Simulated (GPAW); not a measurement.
**AgI: density, localisation and related maps**

```cif
data_structure
_symmetry_space_group_name_H-M 'P 1'
_symmetry_Int_Tables_number 1
_cell_length_a 4.4714
_cell_length_b 4.4714
_cell_length_c 6.6454
_cell_angle_alpha 90.000
_cell_angle_beta 90.000
_cell_angle_gamma 90.000
_cell_volume 132.86
loop_
_atom_site_label
_atom_site_type_symbol
_atom_site_fract_x
_atom_site_fract_y
_atom_site_fract_z
_atom_site_occupancy
I1 I 0.50000 0.00000 0.27918 1
I2 I 0.00000 0.50000 0.72082 1
Ag1 Ag 0.50000 0.50000 0.00000 1
Ag2 Ag 0.00000 0.00000 0.00000 1
```

Space group P4/nmm; a structure from a database of computed crystals, not necessarily the ambient phase.

Level of theory: GPAW 26.7.0, GPAW Kohn-Sham DFT of a periodic cell, vdW-DF-cx, GPAW PAW data sets (gpaw-data 1.2.1).

In a PAW calculation such maps are meaningful between the atoms, not at the nuclei.

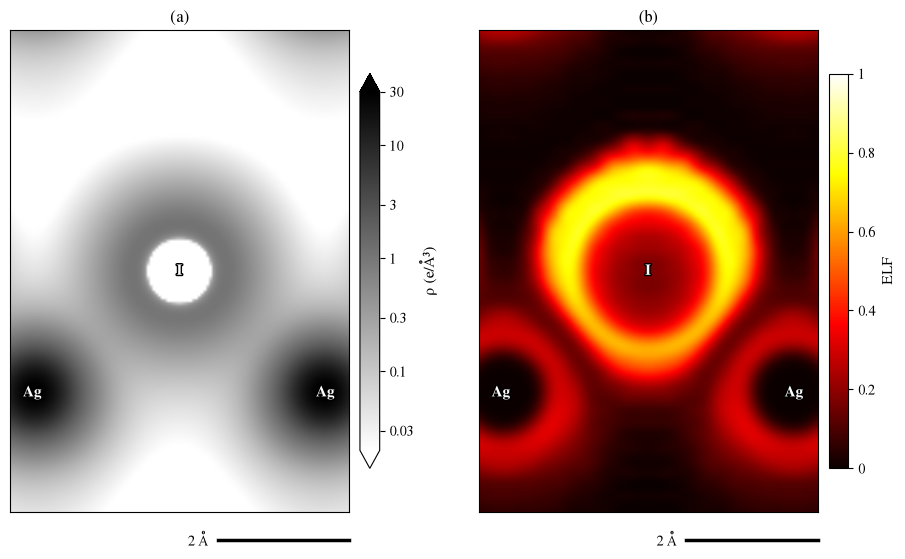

Figure 1. (a) valence electron density; (b) ELF on the (010) plane of the conventional cell.

Q: What does the map show?

A: Atoms in the plane: I and Ag.
Ag–I (2.91 Å): the density is about 0.28 e/Å³ at the midpoint; the ELF peaks at about 0.65 in the valence shell of I, 1.2 Å from its nucleus, and drops to about 0.15 between the two atoms.
Between the atoms the lowest density in this plane is 0.005 e/Å³.

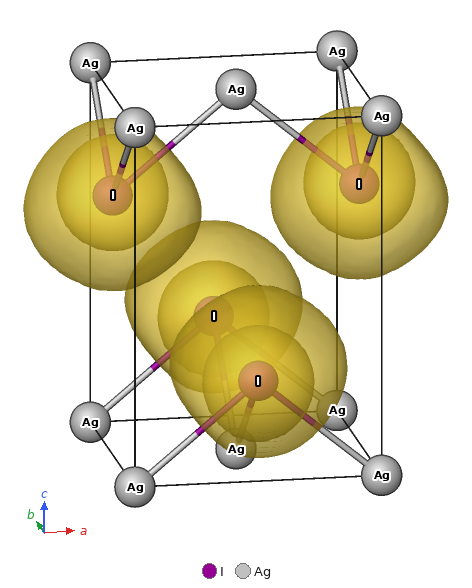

Figure 2. Isosurface of the ELF at 0.55 (yellow), seen slightly off an axis. Core shells and regions of very low density are left out. Sticks mark near contacts.

Q: Identify the bonds, lone pairs and shells in this picture.

A: The ELF exceeds this value in two regions wrapped around I (the valence shell of each), counted in one cell of 4 atoms. Any copies at cell faces, edges or corners count once.

Q: Does the calculation give a band gap?

A: It is gapped, with a Kohn–Sham gap of 1.4 eV on the k-point mesh (the band edges may lie off the mesh, which would make the gap smaller).

The GPAW run behind this (4 atoms in its input) took 36 s (wall time) on one thread of Arm Neoverse V1. The host was shared with other jobs.
